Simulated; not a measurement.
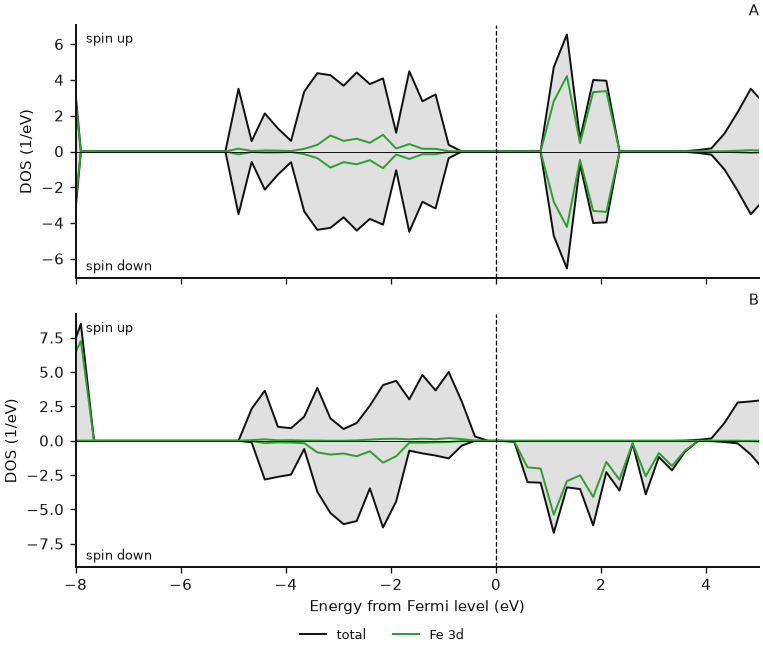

Spin-resolved densities of states of RbFeS2, space group C2/c, 8 atoms in the cell, in two magnetic states on the same cell (spin down negative; each from its own Fermi level). Level of theory: DFT with r2SCAN, PAW plane waves, Ueff = 5.03 eV on Fe d, spin-polarised, 3×3×4 k mesh, 500 eV cutoff.

Which panel is which state: ferromagnetic and antiferromagnetic?

A is antiferromagnetic (net moment 0.0 μB, local moments 8.4 μB in all, gap 1.61 eV); B is ferromagnetic (net moment 10.0 μB, local moments 10.0 μB in all, gap 0.81 eV). Unequal spin channels mark a net moment; equal ones mean that moments cancel or are absent.

Which of these states is lowest in energy?

The antiferromagnetic one; the ferromagnetic state lies 89 meV an atom higher. Other orders weren't compared here.

Of two timed runs behind this (inputs of 8 atoms), the shorter needed 92 s of wall time and the longer 2.8 min, on one thread (processor not recorded). The program was a development build.
